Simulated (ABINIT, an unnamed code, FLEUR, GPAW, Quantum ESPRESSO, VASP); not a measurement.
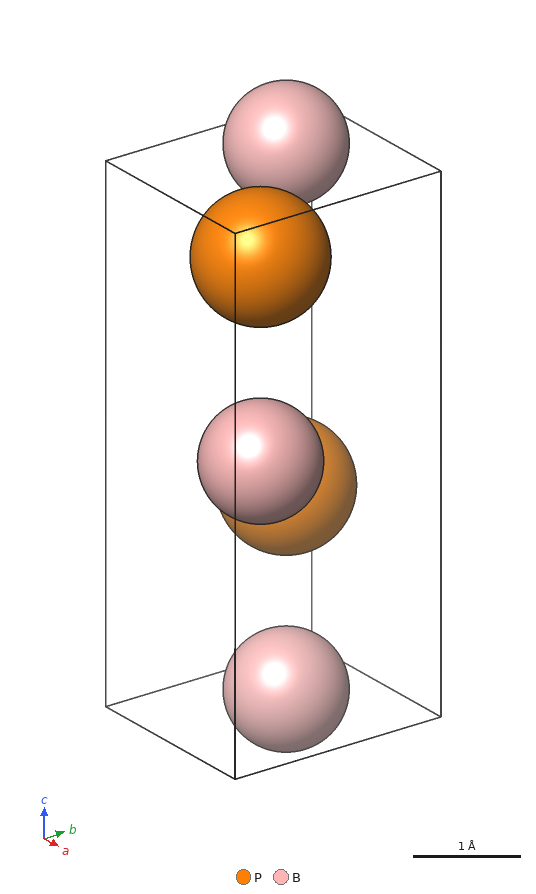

BP, wurtzite, space group P6₃mc (No. 186), a = 3.188 Å, b = 3.188 Å, c = 5.290 Å, α = 90.00°, β = 90.00°, γ = 120.00°. Spheres-only drawing of the structure, looking slightly off an axis. The wireframe shows the conventional unit cell. The cell is a structure listed in the Materials Project. Other forms of this composition are known.

One fixed geometry in six programs or potential sets. Alike in all runs: functional PBE; k mesh 10 × 10 × 5 on the run's cell of 4 atoms; occupations fermi-dirac, width 0.05 eV; no spin polarisation; no spin-orbit coupling. A dash marks a pressure that wasn't computed or isn't reliable.

| program | gap (eV) | pressure (GPa) |
| --- | --- | --- |
| unnamed-code LAPW (all-electron) | ? | ? |
| FLEUR (all-electron) | 1.17 | - |
| ABINIT (JTH PAW PBE v2.0) | 1.17 | 1.5 |
| Quantum ESPRESSO (SSSP 1.3 efficiency) | 1.17 | 1.6 |
| VASP (PBE potentials, release 64 P, B) | 1.16 | 1.4 |
| GPAW (PAW data 1.2.1) | 1.17 | 1.9 |

Question: Estimate the row of unnamed-code LAPW (all-electron).

Answer: A gap of 1.17 eV and a pressure of 1.6 GPa. The other rows span 1.16 to 1.17 eV and 1.4 to 1.9 GPa.

Question: Is this cell larger or smaller than the equilibrium cell of this functional?

Answer: Smaller: all pressures given are positive (1.4 to 1.9 GPa), so its volume would grow, if only a little in a stiff crystal.

Gaps are the least found on the k-mesh; a mesh with odd divisions misses some points on the zone boundary, so where the band edges lie there the true gap is smaller. Plane-wave pressures hold the error of each finite cutoff.

Run times:

|  | unnamed code | FLEUR | ABINIT | Quantum ESPRESSO | VASP | GPAW |
| --- | --- | --- | --- | --- | --- | --- |
| wall time | 3.1 s | - | - | - | - | - |
| run on | 2 threads | 1 thread | 1 thread | 1 thread | 1 core | 1 thread |
| processor | AMD EPYC 9B45 (Zen 5) | Arm Neoverse N1 | Arm Neoverse V2 | Arm Neoverse V1 | Intel Xeon Platinum 8488C (Sapphire Rapids) | Arm Neoverse V1 |
| launch command | `dft run input.yaml --threads 2 --pin off --max-ram 6144MiB --backend cpu --events-out ev --progress --plain --runs-dir out` | `inpgen -f crystal.txt -profile fastHighL; fleur_MPI` | `abinit run.abi > log 2>&1` | several commands | `mpirun -np 1 vasp_std > vasp.out` | `OMP_NUM_THREADS=1 python run.py` |

Each time is that of a single run on a host shared with other jobs, which can slow it. A run may also have computed things that aren't shown. The unnamed code was a development build. Quantum ESPRESSO was version 7.5.
